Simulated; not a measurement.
**Single-point calculation of RhTe2**

- system: RhTe2 (3 atoms in the cell)
- method: DFT PBE, scalar-relativistic, plane waves, PAW, spin-polarised

The structure derives from an entry of the Crystallography Open Database. It belongs to a series of runs on one base structure; here: states of the whole zone by energy, transport at constant relaxation time.

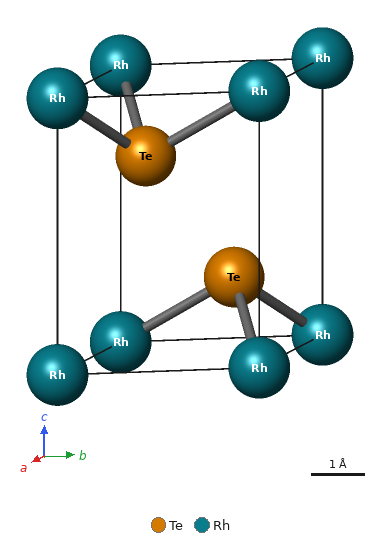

Figure 1. The structure (ball-and-stick view of the cell of the calculation, seen slightly off an axis). An atom can appear more than once, as a periodic image. Near neighbours in the periodic cell (some may lie outside the picture): Te has 3 Rh at 2.66 Å; Rh has 6 Te at 2.66 Å.

### Input file
```yaml
crystal:
  lattice:
    - [3.9403173122, 0.0, 0.0]
    - [-1.9701586561, 3.4124148913, 0.0]
    - [0.0, 0.0, 5.3543517428]
  atoms:
    - { symbol: Te, position: [0.3333333333, 0.6666666667, 0.2570511194] }
    - { symbol: Te, position: [0.6666666667, 0.3333333333, 0.7429488806] }
    - { symbol: Rh, position: [0.0, 0.0, 0.0], spin: 0.05 }
basis:
  ecutwfc: 420
  ecutrho_ratio: 4
kpoints:
  mp_grid: { grid: [10, 10, 6] }
hamiltonian:
  xc: pbe
scf:
  occupations: { method: gaussian, width: 0.05 }
  lower_state_search: "off"
output:
  forces: true
  stress: true
  eigenvalues: true
  populations: true
  states_by_energy: { minimum_broadening: 0.05 }
magnetization:
  spin_polarized: true
checkpoint:
  read: start.run
  write: ck
  compress: false
  write_wavefunctions: false
  write_every: 100000
```

Machine: 4 threads of Intel Xeon @ 2.90GHz (Ice Lake), 32 GiB of memory available, shared host.

Launched with:
```bash
dft run input.yaml --threads 4 --pin off --max-ram 9216MiB --backend cpu --events-out ev --progress --plain --runs-dir out
```

### The program's output
```
Engine: dft, x86_64-unknown-linux-gnu
Pseudopotentials: kind: paw
Pseudopotential: Te, paw, valence charge 16, recommended cutoff 420 eV (normal), Te.paw
Pseudopotential: Rh, paw, valence charge 17, recommended cutoff 420 eV (normal), Rh.paw
Functional definition: PBE
  parameter kappa = 0.804
  parameter beta = 0.06672455060314922
  exchange = pbe_x(kappa = kappa, mu = beta*pi^2/3)
  correlation = pbe_c(beta = beta)
Crystal: 3 atoms, lattice volume = 71.995 Å³
Basis set: ecut = 420 eV, 1397 PW (Γ), exchange–correlation on 54×54×72 points (8 copies of the dense FFT grid, shifted against one another)
Bands: 30, of which v1, the nominal top of the filled ones, is band 25 counted from 1 (24 counted from 0)
Symmetry: 12 space group operations
Space group: P-3m1 (ITA 164), of the structure as read, at distance tolerance 4.2e-5 Å
Magnetic group: BNS 164.85 (UNI 1315), of the structure as read, at distance tolerance 4.2e-5 Å
k-points: 72 of 600
Non-local potential: Te, projectors of the file, l = 0: 2, l = 1: 2, l = 2: 2, l = 3: 2
Non-local potential: Rh, projectors of the file, l = 0: 3, l = 1: 2, l = 2: 2, l = 3: 1
PAW form: soft (Blöchl's): semilocal exchange-correlation on the pseudo side does not see the compensation charge
PAW one-centre angular grid: Te, 590 points (default); XC on 64 Gauss nodes
PAW one-centre angular grid: Rh, 590 points (default); XC on 64 Gauss nodes
Initial density: read from a saved state, or passed on in memory by an earlier SCF of this step, an earlier step, the calling program or the single point that the run made first
Starting moments: Σ|m| = 0.05 μB on 1 of 3 sites; this step starts from the density that it was given
Initial wavefunctions: pseudopotential atomic-orbital guess
Functional: x = pbe(κ = 0.804, μ = 0.2195149727645171), c = pbe(β = 0.06672455060314922)
iter 1 solved again at ethr=9.45e-8 eV; its pass at ethr=3.10e-3 eV (dr2=4.63e-5 eV) is discarded
SCF iter   1: F=—  HF=-20363.934000 eV  |F-HF|=—  |Δ(HF+E_count)|=         —  Δρ=3.32e-7 (↑3.31e-7 ↓3.32e-7)  dr2=2.99e-10  dr2_m=5.31e-16  M=-0.000 μB ∫|m|=0.000 μB  β_m=0.30  ethr=9.45e-8  ⟨swp⟩=3.9  Hψ=30084  notcnv=0
eigensolver tolerance schedule: the retry pair's looser diagonalisation over-reported the residual by 154938.45 of it (diagonalisation noise at an unbounded share of the residual, at the tolerance the schedule requests for it); recorded, not acted on — ethr = c·dr2/N_el stays at c = 1.0e-1
preconditioner: auto → Kerker (q_TF=auto, 2.559 Å⁻¹)  [metal: Δε(μ)=0.017 eV  Ē_g=8.690 eV  σ=0.050 eV  W_gap=0.18  n_scr=22 (ndim 8)  ℏωp=20.1 eV  f_vac=0.011  D(μ)=1.52/eV (n_scr^D=8)]
spin=Collinear: Kerker preconditioning applied to the charge; magnetization (m = ρ↑ − ρ↓) channel mixes plain (no charge-response kernel on spin).
SCF iter   2: F=-20363.934000 eV  HF=-20363.934000 eV  |F-HF|=5.46e-11  |Δ(HF+E_count)|=   8.98e-8  Δρ=1.35e-7 (↑1.35e-7 ↓1.35e-7)  dr2=7.18e-11  dr2_m=5.02e-17  M=-0.000 μB ∫|m|=0.000 μB  ethr=1.00e-12  ⟨swp⟩=7.2  Hψ=19301  notcnv=0
WARN: the starting moments were not kept: the SCF closed with an absolute magnetisation of 3.4e-9 μB, where they sum to 0.05 μB in size (1 site). That is at most 0.1 of that sum. Measured as dr2_m measures the in/out step, that magnetisation stands 2.3e-18 eV from none, at or under the dr2_threshold of 1.0e-7 eV: it is no larger than a step whose dr2_m would equal this threshold. The system may hold no moment; this SCF shows only that its start led to no more than that. This SCF took its magnetisation from a saved state (the deck's checkpoint.read, a session's seed or a resume), or from the single point or search that the run made first, and not from the starting moments. Where the run's atoms have moved since that state, how it is taken is a key of its own (checkpoint.density_extrapolation: follow_atoms, where typed, takes the whole of its magnetisation to them with its atoms, but for some exceptions; the density_extrapolation keyword of a session's seed is the same key). To be rid of a resumed run's state, run its deck in a fresh run directory. To be rid of the state of a single point that the run made first, give starting moments in the input or, where a deck that gives them still makes one, type scf.lower_state_search: off. To try another start, run it without that state.
SCF 1 converged in 2 iterations: F = -20363.934000 eV  dr2 = 7.18e-11
  greatest PAW one-centre occupation: 1.000 electrons in one spin orbital (limit 2), on the Rh atom at site 2 (counted from 0), in its partial waves of l = 0
NSCF: frozen V_eff on 8 k-points
SCF converged after 2 iterations
Magnetization: -0.0000 μB (24.5000 up, 24.5000 down)
Absolute magnetization: 0.0000 μB (∫|ρ↑−ρ↓|, with the PAW one-centre terms)
Spin contamination: 0.0000 ħ² per cell (⟨S²⟩ above its minimum at these occupations)
Per-site moments (μB) at R_I (Å): [(-2.3180083054577213e-10, 1.0967912259275066), (-2.3180082579823668e-10, 1.0967912259275066), (6.065853664135555e-10, 1.0967912259275066)]
Free energy (F): -20363.934000 eV
Harris-Foulkes:  -20363.934000 eV  (|F-HF|=5.46e-11)
Internal energy: -20363.932100 eV  (E = F + TS)
E sigma→0 (E₀):  -20363.933050 eV
Entropy (-TS):   -0.001900 eV (-0.633 meV/atom)
Fermi energy:    12.754321 eV
--- Per-component energies (eV) ---
  E_band       = -639.077464
  E_kinetic    = 937.953136
  E_local      = -4599.289178  (includes V_loc(G=0)·N_el)
  E_nonlocal   = -264.294194
  E_hartree    = 2404.344591
  E_xc         = -471.364510
  E_vxc        = -488.143713  (∫ρ·V_xc dr)
  E_paw        = -12913.507788  (= ΣΔE_a)
  E_vpaw       = -1033.992819  (= ΣTr[D̂ρ^β])
  E_aug_tail   = 0.000530  (compensation charges beyond the density's cutoff)
  E_ewald      = -5457.774687
  E_smearing   = -0.001900  (= −TS)
  E_closure    = 0.000000  (closes the sum)
  Σ components = -20363.934000   (vs F -20363.934000, Δ=0.00e0)
--- Forces (eV/Å), atoms counted from 1 ---
  atom   1  Te     0.00000000    -0.00000000    -0.01484342
  atom   2  Te     0.00000000     0.00000000     0.01484342
  atom   3  Rh     0.00000000    -0.00000000     0.00000000
  max |Σ_I F_I| component: 1.16e-18 eV/Å
--- Stress (GPa, compression-positive) ---
        1.819523       0.000000       0.000000
        0.000000       1.819523       0.000000
        0.000000       0.000000       1.534251
  P = ⅓ Tr σ = 1.7244 GPa (17.244 kbar)
--- Band table (eV; the first three rows and the last of 144) ---
  k-point 0 ↑: bands = ["-65.3637", "-33.3102", "-33.3102", "-33.2739", "-24.2551", "-24.2551", "-24.2470", "-24.2454", "-24.2311", "-24.2311", "-24.2224", "-24.2224", "-24.2201", "-24.2201", "-0.4289", "2.6143", "6.9483", "8.5883", "8.5883", "10.6860", "10.6860", "11.6520", "13.2773", "13.2773", "14.8128", "14.8128", "14.9243", "16.5883", "19.1667", "19.9063"]
  k-point 1 ↑: bands = ["-65.3637", "-33.3103", "-33.3103", "-33.2739", "-24.2536", "-24.2536", "-24.2471", "-24.2452", "-24.2331", "-24.2331", "-24.2228", "-24.2228", "-24.2191", "-24.2191", "-0.3041", "2.2400", "7.4678", "8.6138", "8.6138", "10.6777", "10.6777", "11.6143", "13.0604", "13.0604", "14.3352", "15.1040", "15.1040", "16.8012", "19.5749", "19.7893"]
  k-point 2 ↑: bands = ["-65.3637", "-33.3103", "-33.3103", "-33.2740", "-24.2496", "-24.2496", "-24.2474", "-24.2449", "-24.2378", "-24.2378", "-24.2236", "-24.2236", "-24.2177", "-24.2177", "0.0581", "1.4834", "8.5945", "8.6669", "8.6669", "10.6631", "10.6631", "11.4029", "12.7280", "12.7280", "13.2931", "15.6247", "15.6247", "17.4025", "19.4961", "19.4961"]
  k-point 71 ↓: bands = ["-65.3634", "-33.3155", "-33.3143", "-33.2737", "-24.2519", "-24.2505", "-24.2459", "-24.2423", "-24.2363", "-24.2351", "-24.2197", "-24.2194", "-24.2190", "-24.2172", "1.7535", "1.8345", "7.5975", "7.6218", "8.8053", "9.3049", "10.1131", "10.3150", "10.9822", "11.5118", "11.6707", "15.7021", "15.8791", "19.8556", "20.0252", "20.7312"]
--- Löwdin populations: 3 sites ---
  site symbol       q [e]    m [muB]
     0     Te     15.8807    -0.0000
     1     Te     15.8807    -0.0000
     2     Rh     17.0288     0.0000
  spilling = 0.004280 (of n_electrons = 49.000000)
```

### File populations.tsv
```
# site	symbol	l	j	q_up	q_dn
# orbitals = lowdin
# n_electrons = 49.000000
# spilling = 0.004280
0	Te	0_5S	-	0.924269	0.924269
0	Te	1_5P	-	2.016737	2.016737
0	Te	2_4D	-	4.999367	4.999367
1	Te	0_5S	-	0.924269	0.924269
1	Te	1_5P	-	2.016737	2.016737
1	Te	2_4D	-	4.999367	4.999367
2	Rh	0_4S	-	0.996026	0.996026
2	Rh	0_5S	-	0.314116	0.314116
2	Rh	1_4P	-	2.997908	2.997908
2	Rh	2_4D	-	4.206338	4.206338
```

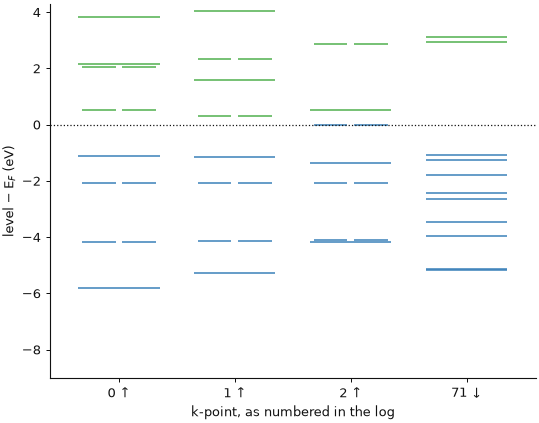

Figure 2. Kohn–Sham levels near the Fermi level (dotted) at the few k-points that the log prints; levels within 0.02 eV of each other stand side by side. The system is metallic on the full mesh.

### Results in brief

```tsv
quantity	value
outcome	converged
space group (tolerance 0.01 Å)	P-3m1 (164)
electrons treated	49
free energy	−20363.9340 eV
Fermi energy	12.754 eV
gap on the k-point mesh	none (metallic)
net moment of the cell	0.00 μB
integrated absolute moment	0.00 μB
pressure	1.72 GPa
largest force (length of the vector)	0.015 eV/Å
wall time	6.1 min (CPU time 23 min)
peak memory	1.4 GiB
```

### Remarks

Warnings of the run: some starting moments were not kept; the state was not tested for a lower one.
